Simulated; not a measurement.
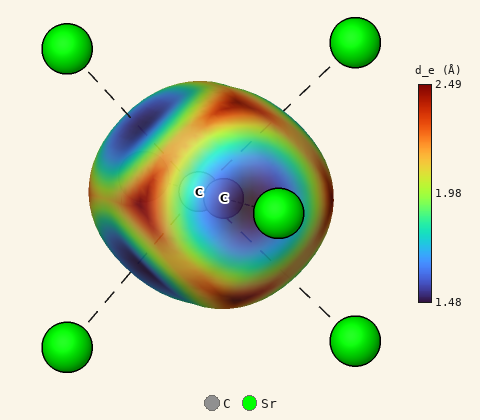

Hirshfeld surface computed for one C$_{2}$ unit (covalently bonded non-metal atoms) in SrC₂ (I4/mmm, No. 139), coloured by d_e. Dashed lines lead to the closest neighbours outside.

The surface is where the fragment's share of the procrystal density (the sum of the densities of spherically averaged neutral Hartree-Fock atoms) equals one half. d_i and d_e are the distances from the surface to the nearest nucleus inside and outside. From Rb on the atoms have core potentials, so only their outer electrons count.

The cell is taken from the input geometry of an electronic-structure calculation (not necessarily at equilibrium).

```
Sr C
1.0
     4.09778    0.00000    0.00000
     0.00000    4.09778    0.00000
     0.00000    0.00000    6.81334
Sr C
2 4
Direct
  0.00000 0.00000 0.00000
  0.50000 0.50000 0.50000
  0.00000 0.00000 0.40793
  0.50000 0.50000 0.09207
  0.50000 0.50000 0.90793
  0.00000 0.00000 0.59207
```

Q: What is the shortest distance from the fragment to an atom outside it?

A: C–Sr, 2.78 Å.

Q: How is the surface shared among contacts (nearest atom inside ··· nearest atom outside)?

A: C···Sr 95 %, C···C 4.5 %. The surface faces 6 neighbours with more than 2 % of its area each: 6 Sr.

Q: Give the size and shape of the surface.

A: It encloses about 21.6 Å³, has an area of about 39 Å² and a globularity of 0.97 (1 for a sphere).

The run behind this (3 atoms in its input) took 1.8 min (wall time) on one thread (processor not recorded). The program was a development build.
